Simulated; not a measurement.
# TiO2 (P3_121): further runs, part 2 of 2

The steps go on from the part before.

## Step 5: Band structure, PBE

input.yaml

```yaml
crystal:
  lattice:
    - [5.5822227355, 0.0, 0.0]
    - [-2.7911113678, 4.8343466985, 0.0]
    - [0.0, 0.0, 6.08246788]
  atoms:
    - { symbol: Ti, position: [0.46693675, 0.0, 0.3333333333] }
    - { symbol: Ti, position: [0.0, 0.46693675, 0.6666666667] }
    - { symbol: Ti, position: [0.53306325, 0.53306325, 0.0] }
    - { symbol: O, position: [0.58106572, 0.85143318, 0.1206639333] }
    - { symbol: O, position: [0.72963254, 0.14856682, 0.5460027333] }
    - { symbol: O, position: [0.27036746, 0.41893428, 0.7873306] }
    - { symbol: O, position: [0.85143318, 0.58106572, 0.8793360667] }
    - { symbol: O, position: [0.14856682, 0.72963254, 0.4539972667] }
    - { symbol: O, position: [0.41893428, 0.27036746, 0.2126694] }
hamiltonian:
  xc: pbe
  pseudopotentials: { kind: nc, source: spms }
kpoints:
  mp_grid: { grid: [6, 6, 5] }
  band_path:
    path:
      - [[0.0, 0.0, 0.0], [0.5, 0.0, 0.0], [0.3333333333, 0.3333333333, 0.0], [0.0, 0.0, 0.0], [0.0, 0.0, 0.5], [0.5, 0.0, 0.5], [0.3333333333, 0.3333333333, 0.5], [0.0, 0.0, 0.5]]
      - [[0.5, 0.0, 0.5], [0.5, 0.0, 0.0]]
      - [[0.3333333333, 0.3333333333, 0.0], [0.3333333333, 0.3333333333, 0.5]]
    npoints: 10
scf:
  occupations: { method: fermi_dirac, width: 0.05 }
  n_extra_bands: 22
output:
  forces: true
  stress: true
  eigenvalues: true
  fatbands: false
  write_density: true
  write_potential: true
  elf: true
  volumetric_format: npy
```

Potentials or basis: SPMS NC.

On the command line:

```console
$ dft run input.yaml --threads 4 --pin off --max-ram 11264MiB --backend cpu --events-out ev --progress --plain --runs-dir out
```

The log of the run:

```text
Warning: RAYON_NUM_THREADS=4 ignored (pool sized by the plan → 4); use --threads N
scf.n_extra_bands = 22 over 36 filled bands (N_el = 72.0): the run solves 58 bands
Engine: dft, aarch64-unknown-linux-gnu
Pseudopotentials: kind: nc
Pseudopotential: Ti, nc, valence charge 12, recommended cutoff 707.4960423956879 eV (normal), Ti.nc.paw
[... 59 lines left out ...]
        1.380615       0.000000       0.000000
       -0.000000       1.380615      -0.000000
        0.000000      -0.000000       1.396622
  P = ⅓ Tr σ = 1.3860 GPa (13.860 kbar)
--- Band table (eV; the first three rows and the last of 27) ---
  k-point 0: bands = ["-53.7317", "-53.7192", "-53.7192", "-30.1980", "-30.1699", "-30.1699", "-30.1450", "-30.1450", "-30.0472", "-30.0384", "-30.0299", "-30.0299", "-14.4728", "-13.9391", "-13.9391", "-13.8058", "-13.8058", "-13.7714", "-1.3481", "-1.3481", "-1.2776", "-1.1591", "-1.1591", "-0.9901", "-0.9005", "-0.7691", "-0.7691", "0.2441", "0.2441", "0.4164", "0.6260", "0.6853", "0.6853", "1.1954", "1.2052", "1.2052", "5.1653", "5.7329", "5.7329", "6.1515", "6.1515", "6.3102", "6.8327", "6.8327", "7.1553", "7.6228", "7.6792", "7.9527", "7.9527", "9.2738", "9.2738", "9.3372", "11.8464", "11.8464", "13.1583", "13.1583", "13.8727", "13.9528"]
  k-point 1: bands = ["-53.7309", "-53.7225", "-53.7167", "-30.1951", "-30.1730", "-30.1723", "-30.1627", "-30.1183", "-30.0490", "-30.0432", "-30.0389", "-30.0207", "-14.4398", "-14.0712", "-13.8407", "-13.8073", "-13.8007", "-13.7744", "-1.3485", "-1.3172", "-1.2946", "-1.2736", "-1.0367", "-1.0284", "-0.8957", "-0.8323", "-0.5680", "0.1380", "0.2047", "0.2976", "0.3749", "0.5934", "0.9683", "1.2246", "1.2934", "1.3566", "5.2538", "5.4006", "5.7551", "6.0672", "6.1414", "6.2970", "6.6539", "7.0748", "7.3680", "7.6303", "7.8812", "8.0097", "8.1854", "9.1195", "9.1763", "9.2375", "10.5856", "12.4317", "13.5049", "13.5243", "13.9454", "14.0456"]
  k-point 2: bands = ["-53.7289", "-53.7259", "-53.7153", "-30.1877", "-30.1808", "-30.1788", "-30.1669", "-30.0894", "-30.0639", "-30.0462", "-30.0446", "-30.0150", "-14.3478", "-14.2162", "-13.8079", "-13.7922", "-13.7882", "-13.7823", "-1.3389", "-1.3323", "-1.3265", "-1.2372", "-1.1292", "-1.0370", "-0.8723", "-0.6270", "-0.4045", "-0.1229", "0.0468", "0.0726", "0.4587", "0.5312", "0.9234", "1.4361", "1.4622", "1.4758", "5.1472", "5.4409", "5.5885", "5.9560", "5.9756", "6.1192", "6.9338", "7.2468", "7.2902", "8.1385", "8.2292", "8.3973", "8.5708", "8.7639", "8.9253", "8.9687", "9.3163", "12.5442", "13.8253", "14.1232", "14.1442", "14.3345"]
  k-point 26: bands = ["-53.7274", "-53.7221", "-53.7206", "-30.1986", "-30.1816", "-30.1763", "-30.1300", "-30.1188", "-30.0778", "-30.0360", "-30.0285", "-30.0267", "-14.2557", "-14.0671", "-14.0137", "-13.7996", "-13.7988", "-13.7931", "-1.3459", "-1.3073", "-1.2163", "-1.1697", "-1.1594", "-1.1326", "-0.6388", "-0.4968", "-0.4449", "-0.2753", "-0.0940", "-0.0910", "0.5742", "0.6668", "0.8689", "0.9998", "1.0801", "1.1887", "5.7930", "5.9057", "6.1805", "6.2916", "6.2937", "6.5427", "6.8571", "7.0927", "7.3278", "7.5887", "7.8523", "8.3905", "8.7024", "8.7220", "8.7820", "10.4702", "10.8020", "10.9254", "11.2945", "11.5508", "12.0573", "15.4907"]
```

bands.tsv:

```text
[... 115 lines left out ...]
```

rho_z.tsv:

```text
# z_ang	rho[e/angstrom^3]
# format = dft-planar-average/11
# lattice	5.582222735	0.000000000	0.000000000
# lattice	-2.791111368	4.834346698	0.000000000
# lattice	0.000000000	0.000000000	6.082467880
# sites	9
# site	22	2.606544942	0.000000000	2.027489293
# site	22	-1.303272471	2.257334136	4.054978587
# site	22	1.487838897	2.577012563	0.000000000
# site	8	0.867193445	4.116123183	0.733934499
# site	8	3.658304813	0.718223516	3.321044088
# site	8	0.339959151	2.025273553	4.788913085
# site	8	3.131070519	2.809073145	5.348533381
# site	8	-1.207152596	3.527296661	2.761423792
# site	8	1.583958771	1.307050038	1.293554795
0.000000	4.649014e-1
0.095039	4.675956e-1
0.190077	4.708945e-1
0.285116	4.668885e-1
0.380154	4.541789e-1
0.475193	4.367381e-1
[... 56 lines left out ...]
5.892391	4.708945e-1
5.987429	4.675956e-1
```

Wall time 1.9 min (4 threads of Arm Neoverse N1, shared host); peak memory 2.3 GiB.

Results:

```yaml
Free_energy: -7502.9029 eV
Pressure: 1.4 GPa
Largest_force: 0.042 eV/Å
Band_gap_on_the_k_mesh: 3.66 eV, indirect (least direct gap 3.67 eV)
Band_gap_along_the_path: 3.60 eV, direct
```

Forces in eV/Å, atoms in the order of the input:
```
Ti   0.003  0.000  0.000
Ti  -0.001  0.002  0.000
Ti  -0.001 -0.002  0.000
O    0.021  0.032 -0.016
O    0.021 -0.032  0.016
O    0.018 -0.034 -0.016
O    0.018  0.034  0.016
O   -0.038  0.002 -0.016
O   -0.038 -0.002  0.016
```

Levels at the corners of the path, in eV from the valence-band top:
```csv
point,band 33,band 34,band 35,band 36,band 37,band 38,band 39,band 40
Γ,-0.83,-0.32,-0.31,-0.31,3.65,4.22,4.22,4.64
M,-0.80,-0.79,-0.19,-0.03,3.88,3.88,4.20,4.81
K,-0.91,-0.35,-0.35,-0.07,3.72,4.23,4.23,5.00
Γ,-0.83,-0.32,-0.31,-0.31,3.65,4.22,4.22,4.64
A,-0.60,-0.05,-0.05,0.00,3.60,4.00,4.00,4.42
L,-0.74,-0.43,-0.29,-0.25,4.15,4.36,4.40,4.83
H,-0.75,-0.51,-0.51,-0.31,4.40,4.52,4.52,4.81
A,-0.60,-0.05,-0.05,0.00,3.60,4.00,4.00,4.42
L,-0.74,-0.43,-0.29,-0.25,4.15,4.36,4.40,4.83
M,-0.80,-0.79,-0.19,-0.03,3.88,3.88,4.20,4.81
K,-0.91,-0.35,-0.35,-0.07,3.72,4.23,4.23,5.00
H,-0.75,-0.51,-0.51,-0.31,4.40,4.52,4.52,4.81
```

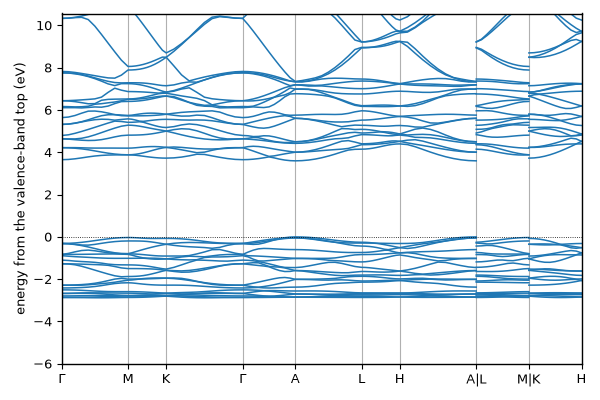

Bands along the path. Deeper bands lie below the picture.

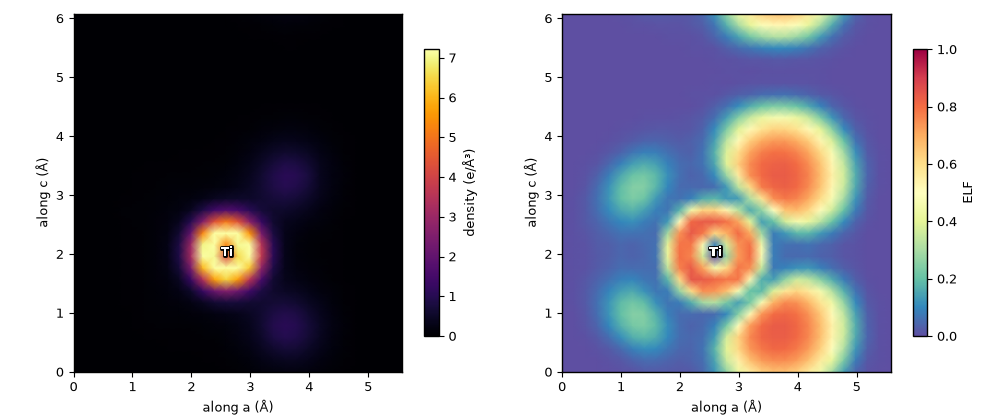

Density (left) and ELF (right) in the ac plane at y = 0.000 (fractional), which holds Ti. Only atoms in the plane are labelled; the density scale stops at 7.21 e/Å³. Both are smooth pseudo-fields of the valence electrons: close to the nuclei they are not physical.

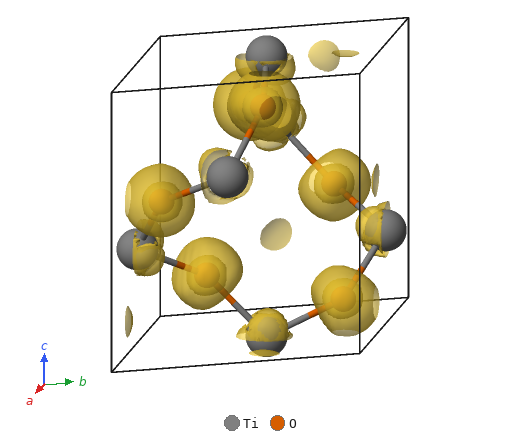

Surface of ELF = 0.80, just under the lower of the main maxima, in one cell; it is cut at the cell's faces.

Maxima of ELF: 0.86 beside O, off the lines to its neighbours, 0.6 Å from O; 0.86 in the shell around O, 0.6 Å from O.

Caveat: the k mesh misses the band edges, so the gap on the mesh is wider than the one along the path.

## Step 6: Band structure, PBE

input.yaml: that of step 5 with these lines changed.

```diff
@@ -17,3 +17,3 @@
   xc: pbe
-  pseudopotentials: { kind: nc, source: spms }
+  pseudopotentials: { kind: nc, accuracy: standard }
 kpoints:
@@ -33,6 +33,2 @@
   eigenvalues: true
-  fatbands: false
-  write_density: true
-  write_potential: true
-  elf: true
-  volumetric_format: npy
+  fatbands: true
```

Potentials or basis: PseudoDojo standard (PBE files).

On the command line:

```console
$ dft run input.yaml --threads 4 --pin off --max-ram 11264MiB --backend cpu --events-out ev --progress --plain --runs-dir out
```

The log of the run:

```text
Warning: RAYON_NUM_THREADS=4 ignored (pool sized by the plan → 4); use --threads N
scf.n_extra_bands = 22 over 36 filled bands (N_el = 72.0): the run solves 58 bands
[... 2 set-up lines as earlier in the session ...]
[... 60 lines left out ...]
        1.142076       0.000000       0.000000
        0.000000       1.142076      -0.000000
        0.000000      -0.000000       1.159805
  P = ⅓ Tr σ = 1.1480 GPa (11.480 kbar)
--- Band table (eV; the first three rows and the last of 27) ---
  k-point 0: bands = ["-53.7978", "-53.7855", "-53.7855", "-30.2726", "-30.2436", "-30.2436", "-30.2192", "-30.2192", "-30.1207", "-30.1130", "-30.1046", "-30.1046", "-14.5350", "-13.9989", "-13.9989", "-13.8647", "-13.8647", "-13.8303", "-1.4093", "-1.4093", "-1.3389", "-1.2197", "-1.2197", "-1.0509", "-0.9609", "-0.8292", "-0.8292", "0.1839", "0.1839", "0.3568", "0.5653", "0.6234", "0.6234", "1.1333", "1.1430", "1.1430", "5.0901", "5.6587", "5.6587", "6.0761", "6.0761", "6.2340", "6.7563", "6.7563", "7.0942", "7.5495", "7.6035", "7.8747", "7.8747", "9.1962", "9.1962", "9.2589", "11.7843", "11.7843", "13.0951", "13.0951", "13.8107", "13.8906"]
  k-point 1: bands = ["-53.7971", "-53.7887", "-53.7830", "-30.2697", "-30.2470", "-30.2461", "-30.2363", "-30.1926", "-30.1229", "-30.1176", "-30.1133", "-30.0957", "-14.5019", "-14.1317", "-13.9000", "-13.8662", "-13.8596", "-13.8333", "-1.4096", "-1.3785", "-1.3559", "-1.3343", "-1.0970", "-1.0892", "-0.9561", "-0.8927", "-0.6280", "0.0770", "0.1432", "0.2381", "0.3153", "0.5329", "0.9066", "1.1622", "1.2313", "1.2940", "5.1787", "5.3265", "5.6805", "5.9922", "6.0654", "6.2215", "6.5776", "6.9976", "7.3024", "7.5591", "7.8074", "7.9316", "8.1075", "9.0428", "9.0992", "9.1594", "10.5242", "12.3685", "13.4416", "13.4606", "13.8834", "13.9832"]
  k-point 2: bands = ["-53.7951", "-53.7921", "-53.7816", "-30.2621", "-30.2550", "-30.2530", "-30.2401", "-30.1639", "-30.1385", "-30.1200", "-30.1186", "-30.0901", "-14.4095", "-14.2774", "-13.8667", "-13.8511", "-13.8471", "-13.8412", "-1.3998", "-1.3932", "-1.3875", "-1.2985", "-1.1903", "-1.0972", "-0.9329", "-0.6876", "-0.4646", "-0.1837", "-0.0128", "0.0111", "0.3994", "0.4714", "0.8621", "1.3737", "1.3996", "1.4132", "5.0732", "5.3660", "5.5136", "5.8808", "5.8998", "6.0435", "6.8574", "7.1689", "7.2136", "8.0755", "8.1501", "8.3250", "8.4928", "8.6892", "8.8502", "8.8912", "9.2548", "12.4796", "13.7616", "14.0591", "14.0818", "14.2719"]
  k-point 26: bands = ["-53.7936", "-53.7883", "-53.7869", "-30.2731", "-30.2555", "-30.2501", "-30.2039", "-30.1933", "-30.1513", "-30.1104", "-30.1033", "-30.1015", "-14.3171", "-14.1275", "-14.0738", "-13.8586", "-13.8577", "-13.8521", "-1.4069", "-1.3683", "-1.2773", "-1.2301", "-1.2202", "-1.1932", "-0.6995", "-0.5570", "-0.5054", "-0.3353", "-0.1545", "-0.1516", "0.5122", "0.6050", "0.8072", "0.9376", "1.0185", "1.1272", "5.7185", "5.8301", "6.1055", "6.2167", "6.2180", "6.4667", "6.7809", "7.0165", "7.2524", "7.5105", "7.7742", "8.3136", "8.6270", "8.6461", "8.7063", "10.4078", "10.7404", "10.8638", "11.2317", "11.4885", "11.9960", "15.4280"]
```

bands.tsv:

```text
[... 115 lines left out ...]
```

Wall time 3.8 min (4 threads of Arm Neoverse N1, shared host); peak memory 2.4 GiB.

Results:

```yaml
Free_energy: -7559.6756 eV
Pressure: 1.1 GPa
Largest_force: 0.022 eV/Å
Band_gap_on_the_k_mesh: 3.65 eV, indirect (least direct gap 3.66 eV)
Band_gap_along_the_path: 3.58 eV, direct
```

Forces on the atoms (eV/Å):
```
Ti   0.003  0.000  0.000
Ti  -0.001  0.002  0.000
Ti  -0.001 -0.002  0.000
O    0.013  0.017 -0.007
O    0.013 -0.017  0.007
O    0.008 -0.020 -0.007
O    0.008  0.020  0.007
O   -0.021  0.003 -0.007
O   -0.021 -0.003  0.007
```

Levels at the corners of the path, in eV from the valence-band top:
| point | band 32 | band 33 | band 34 | band 35 | band 36 | band 37 | band 38 | band 39 | band 40 | band 41 |
| --- | --- | --- | --- | --- | --- | --- | --- | --- | --- | --- |
| Γ | -0.83 | -0.83 | -0.32 | -0.31 | -0.31 | 3.64 | 4.21 | 4.21 | 4.62 | 4.62 |
| M | -0.83 | -0.80 | -0.79 | -0.19 | -0.03 | 3.87 | 3.87 | 4.18 | 4.80 | 5.27 |
| K | -1.04 | -0.90 | -0.35 | -0.35 | -0.07 | 3.71 | 4.22 | 4.22 | 4.99 | 4.99 |
| Γ | -0.83 | -0.83 | -0.32 | -0.31 | -0.31 | 3.64 | 4.21 | 4.21 | 4.62 | 4.62 |
| A | -1.02 | -0.60 | -0.05 | -0.05 | 0.00 | 3.58 | 3.99 | 3.99 | 4.41 | 4.48 |
| L | -0.83 | -0.74 | -0.43 | -0.29 | -0.25 | 4.13 | 4.35 | 4.39 | 4.82 | 4.90 |
| H | -0.75 | -0.75 | -0.51 | -0.51 | -0.31 | 4.38 | 4.51 | 4.51 | 4.80 | 4.85 |
| A | -1.02 | -0.60 | -0.05 | -0.05 | 0.00 | 3.58 | 3.99 | 3.99 | 4.41 | 4.48 |
| L | -0.83 | -0.74 | -0.43 | -0.29 | -0.25 | 4.13 | 4.35 | 4.39 | 4.82 | 4.90 |
| M | -0.83 | -0.80 | -0.79 | -0.19 | -0.03 | 3.87 | 3.87 | 4.18 | 4.80 | 5.27 |
| K | -1.04 | -0.90 | -0.35 | -0.35 | -0.07 | 3.71 | 4.22 | 4.22 | 4.99 | 4.99 |
| H | -0.75 | -0.75 | -0.51 | -0.51 | -0.31 | 4.38 | 4.51 | 4.51 | 4.80 | 4.85 |

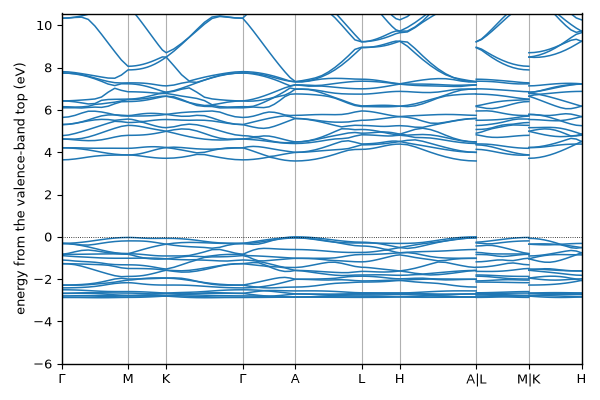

Bands along the path. Deeper bands lie below the picture.

Caveat: the k mesh misses the band edges, so the gap on the mesh is wider than the one along the path.

## Step 7: Summary

| potentials or basis | cutoff (eV) | gap on the mesh (eV) | pressure (GPa) | largest force (eV/Å) |
| --- | --- | --- | --- | --- |
| built-in PAW | 420 | 3.64 | 1.5 | 0.05 |
| built-in PAW earlier set | 910 | 3.63 | 1.4 | 0.05 |
| JTH PAW | 1380 | 3.63 | 1.8 | 0.07 |
| SPMS NC | 1034 | 3.66 | 1.4 | 0.04 |
| PseudoDojo standard (PBE files) | 1143 | 3.65 | 1.1 | 0.02 |

Alike in all rows: task band structure; level PBE; no spin polarisation; cell as given; k mesh 6 × 6 × 5; smearing fermi-dirac 0.05 eV.

Caveats: the k mesh misses the band edges, so the gap on the mesh is wider than the one along the path.

Absolute energies hang on the potentials; compare differences alone.
